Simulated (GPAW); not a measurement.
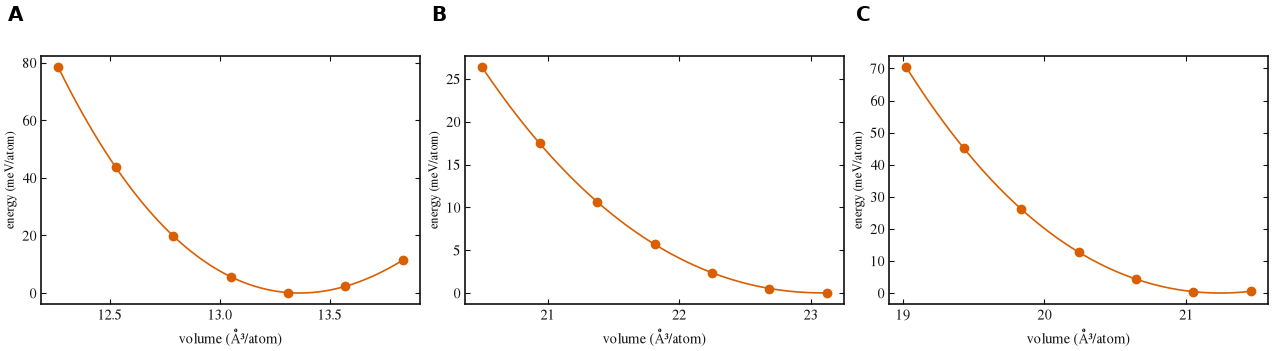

Each panel shows the energy against volume for one of these solids: GaP, F-43m (No. 216); NaCl, Fm-3m (No. 225); SiRu, P2_13 (No. 198).

Calculation (GPAW 26.7.0): PAW DFT in plane waves, on a grid or in atomic orbitals, no spin polarisation; energies at scaled volumes of the given cell, shape and fractions fixed, counted from the fit's minimum, third-order Birch-Murnaghan fit. Level: PW91.

### Match the panels to the solids.

A is SiRu (energy from 0.15 meV/atom to 78.39 meV/atom, V0 13.36 Å³/atom, B0 237 GPa); B is NaCl (energy from 0.00 meV/atom to 26.35 meV/atom, V0 23.08 Å³/atom, B0 23.3 GPa); C is GaP (energy from 0.43 meV/atom to 70.34 meV/atom, V0 21.24 Å³/atom, B0 79.6 GPa).

For NaCl, limits of the calculation: the fit and the printed pressures may not fully agree, or the minimum may lie near the end of the range.

For SiRu, limits of the calculation: the atomic fractions, and in a volume scan the shape, are frozen while scaling, which makes layered, chain and framework solids too stiff.

Time and hardware: 3 timed runs behind this (PW91 equation of state; inputs of 2 to 8 atoms) needed 54 s to 10 min of wall time each, on one thread of Arm Neoverse V1 or Arm Neoverse V2. The hosts were shared with other jobs.
